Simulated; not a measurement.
**BiTePt: density, localisation and related maps**

The calculation's input:

```
crystal:
  lattice:
    - [6.7215870189, 0.0, 0.0]
    - [0.0, 6.7215870189, 0.0]
    - [0.0, 0.0, 6.7215870189]
  atoms:
    - { symbol: Bi, position: [0.8689037, 0.8689037, 0.8689037] }
    - { symbol: Bi, position: [0.6310963, 0.1310963, 0.3689037] }
    - { symbol: Bi, position: [0.3689037, 0.6310963, 0.1310963] }
    - { symbol: Bi, position: [0.1310963, 0.3689037, 0.6310963] }
    - { symbol: Te, position: [0.12642889, 0.12642889, 0.12642889] }
    - { symbol: Te, position: [0.37357111, 0.87357112, 0.62642889] }
    - { symbol: Te, position: [0.62642889, 0.37357111, 0.87357112] }
    - { symbol: Te, position: [0.87357112, 0.62642889, 0.37357111] }
    - { symbol: Pt, position: [0.50445092, 0.50445092, 0.50445092] }
    - { symbol: Pt, position: [0.99554908, 0.49554908, 0.00445092] }
    - { symbol: Pt, position: [0.00445092, 0.99554908, 0.49554908] }
    - { symbol: Pt, position: [0.49554908, 0.00445092, 0.99554908] }
basis:
  ecutwfc: 420
kpoints:
  mp_grid: { grid: [6, 6, 6] }
hamiltonian:
  xc: pbe
scf:
  occupations: { method: gaussian, width: 0.1 }
output:
  forces: true
  stress: true
  eigenvalues: true
  write_density: true
  write_potential: true
  elf: true
  volumetric_format: npy
relax:
  adjacent_minimum: "off"
  f_tol: 0.01
  max_steps: 80
  cell: { stress_tol: 0.05 }
```

Command:

```sh
dft run input.yaml --threads 1 --pin off --max-ram 2560MiB --backend cpu --events-out ev --progress --plain --runs-dir out
```

Below, planes, directions and counts refer to the conventional cell (a = 6.77 Å, b = 6.77 Å, c = 6.77 Å, α = 90.00°, β = 90.00°, γ = 90.00°).

The fields are those of the run's last geometry, not of the input's.

Space group P2₁3; a cell that goes back to a database of computed crystals (as listed there, or changed since), not necessarily the ambient phase; started from the database_198 prototype, which need not be the ambient phase.

All numbers below come from an electronic-structure code, DFT PBE, scalar-relativistic, plane waves, PAW.

The density is the valence pseudo-density of a PAW calculation; it isn't the true density close to the nuclei.

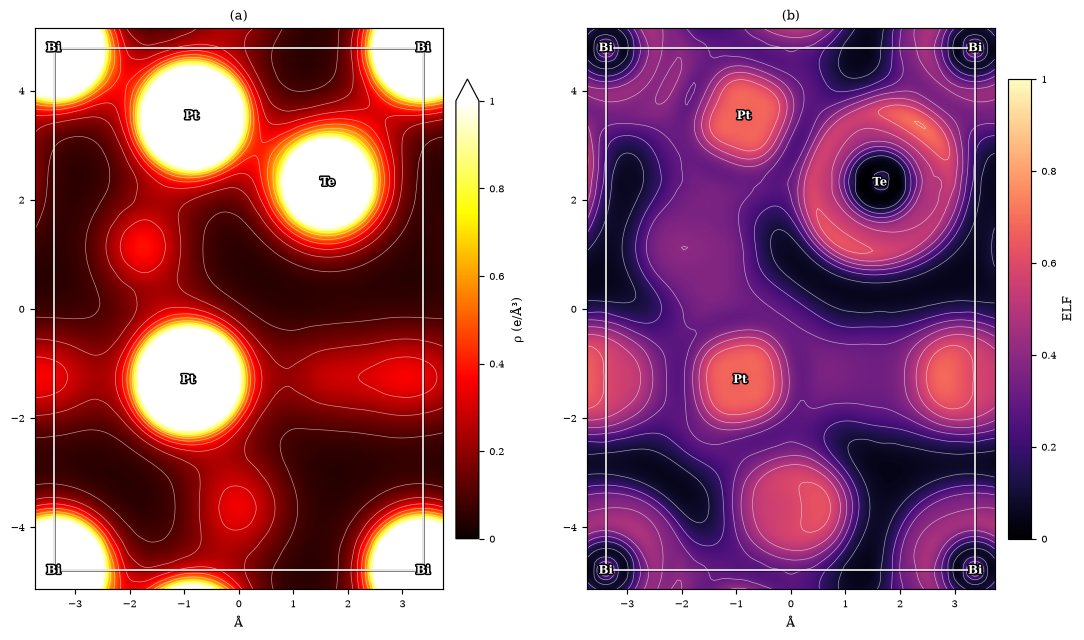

Figure 1. (a) valence pseudo-density; (b) ELF on the (101) plane of the conventional cell.

### What does the map show?

The section cuts through Bi, Te and Pt sites.
Te–Pt (2.77 Å): the density is about 0.41 e/Å³ at the midpoint; the ELF is about 0.45 at the midpoint and 0.25 at its lowest between the atoms: no shared electron pair shows on this line.
Bi–Pt (2.82 Å): ρ is about 0.38 e/Å³ halfway; the ELF is about 0.40 at the midpoint.
Bi–Te (3.02 Å): ρ at the midpoint is about 0.31 e/Å³; the ELF peaks at about 0.70 between the atoms.
Between the atoms the lowest density in this plane is 0.04 e/Å³.
The features right at Pt lie inside the PAW spheres, where the map follows smoothed inner orbitals and isn't to be read closely.

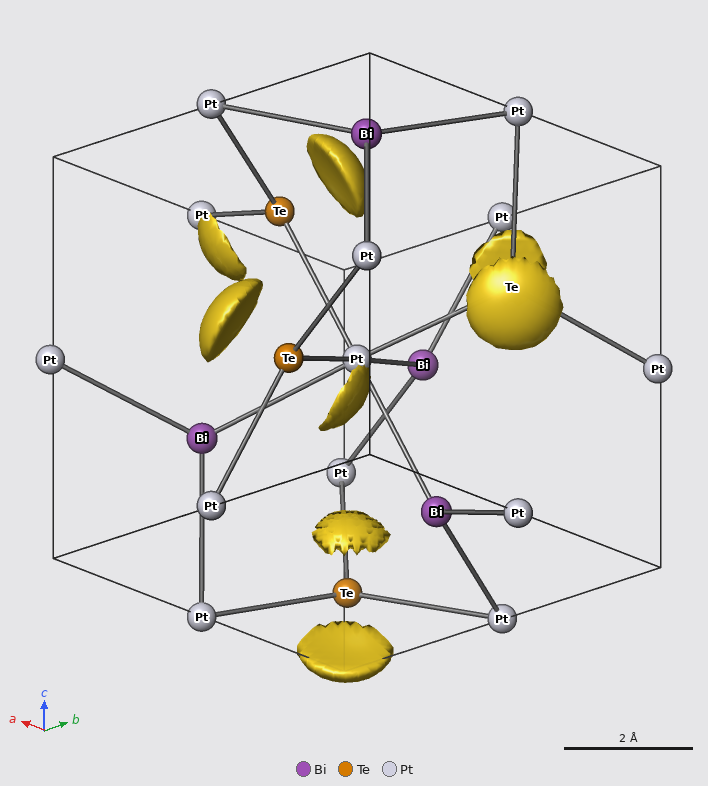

Figure 2. Isosurface of the electron localisation function at 0.6 (yellow), seen at an oblique angle. Only the valence region is drawn (cores and ρ < 0.01 e/Å³ removed). Sticks mark near contacts.

### Describe the localisation domains.

At this value the surface marks out four regions between bonded Bi–Te atoms and four lobes on Te, pointing away from the bonds (lone pairs), counted in one cell of 12 atoms. Regions shared between cells count once.

### Does the calculation give a band gap?

It has no gap at the Fermi level in this calculation; for some compounds with open d or f shells that is a failure of the functional, or of the magnetic order tried, and not a property.

Timing: the PBE cell relaxation behind this (12 atoms in its input) took 13 min (wall time) on one thread of Arm Neoverse V1, with a peak memory of 0.96 GiB. The host was shared, and the program was a development build.
